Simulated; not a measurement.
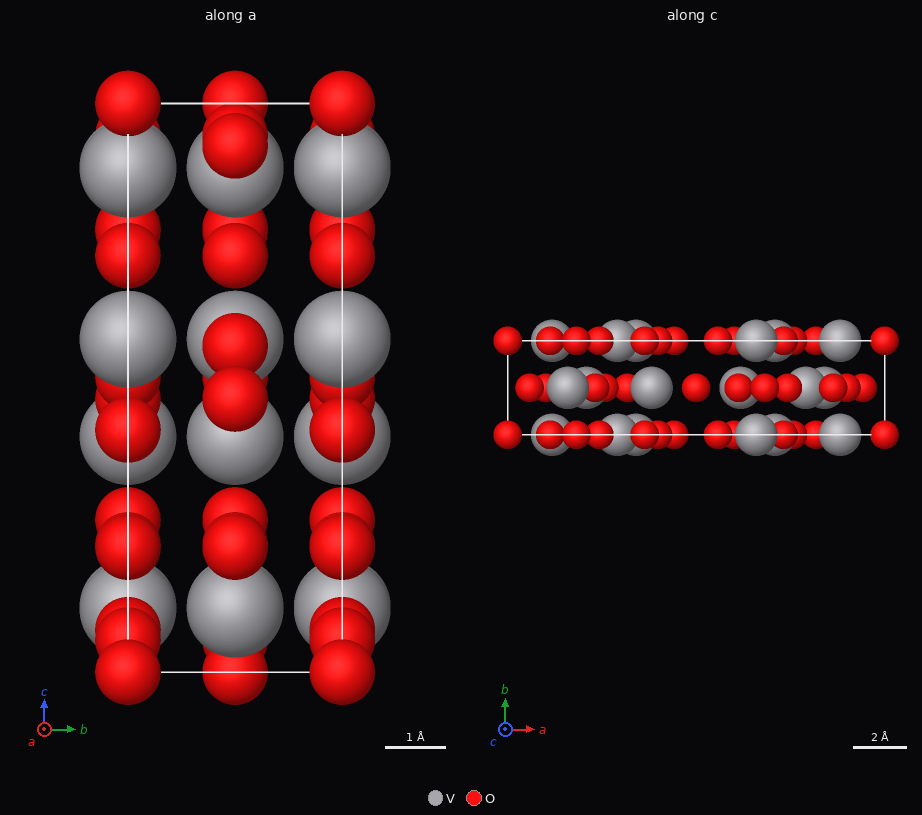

Shown here is a spheres-only view of the crystal, taken along the a axis and along the c axis. Lines trace the edges of the conventional unit cell.

V2O5, space group C2/m (No. 12), a = 15.36 Å, b = 3.58 Å, c = 10.16 Å, α = 90.00°, β = 110.79°, γ = 90.00°.

Electronic-structure method: unnamed code, DFT r2SCAN, scalar-relativistic, plane waves, PAW. Parameters: E_cut = 500 eV, k-points about 0.23 Å⁻¹ apart, Gaussian smearing of 0.02 eV, no spin polarisation.

### Is it conducting or gapped at this level?

A semiconductor at this level, with a gap of 1.74 eV on the k-mesh (the true edges may lie between mesh points, so the gap can be somewhat smaller).

It goes back to a structure listed in the Materials Project. The atoms were relaxed in a fixed cell with DFT r2SCAN, scalar-relativistic, plane waves, PAW.

Run time: the r2SCAN relaxation behind this (21 atoms in its input) took 6.1 min on 4 threads of virtual AMD Turin (Zen 5), with a peak memory of 3.7 GiB. The host was shared, so the time is rough. The program was a development build.
